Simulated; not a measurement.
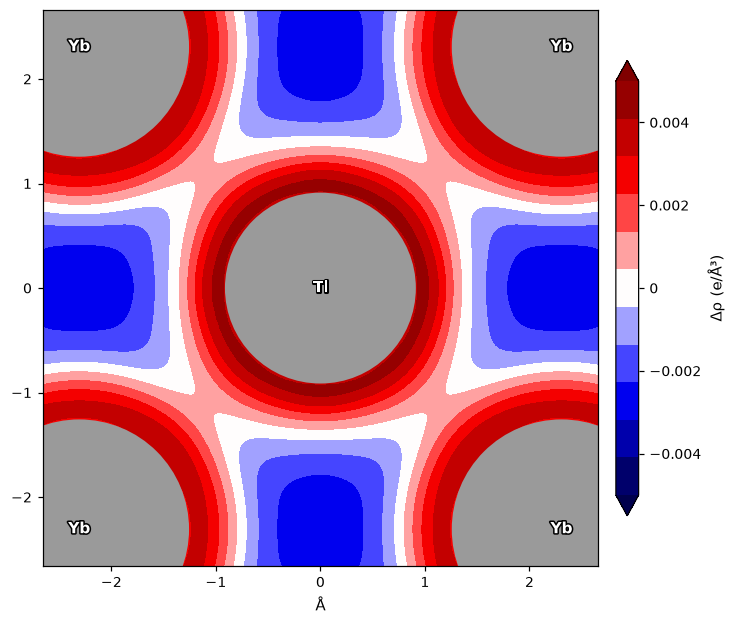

YbTl3: difference of two self-consistent densities at the same geometry, ρ(LDA) − ρ(PBE), on the (001) plane of the conventional cell. Grey discs cover the cores, where the PAW densities can't be compared. Cores are masked to 1.0 Å (Yb) and 0.9 Å (Tl).

Space group Pm-3m. The f shell is treated without a Hubbard term, which puts its levels too near the Fermi level and can give the wrong valence. Spin-orbit coupling, left out here, splits and shifts the levels of such heavy elements, by tenths of an eV up to several eV.

Both runs: unnamed code, scalar-relativistic, plane waves and PAW, same cutoff, k-points and PAW files (made with PBE).

> How does the change of level move the electrons?

Against PBE, and outside the masked cores, the largest gain, 0.005 e/Å³, lies 1.0 Å from a thallium nucleus, and the largest loss, 0.003 e/Å³, lies 2.3 Å from an ytterbium nucleus and 2.3 Å from a thallium one.
Bader charges are Yb +1.23 and Tl −0.41 e with PBE and Yb +1.18 and Tl −0.39 e with LDA. Among metals such charges hang on how the charge between the atoms is shared out.
At this volume the pressure is 7 GPa with PBE and 1 GPa with LDA.

Run times: 9.6 s (LDA) and 10 s (base cell), on 2 threads of Arm Neoverse V1 (shared host).
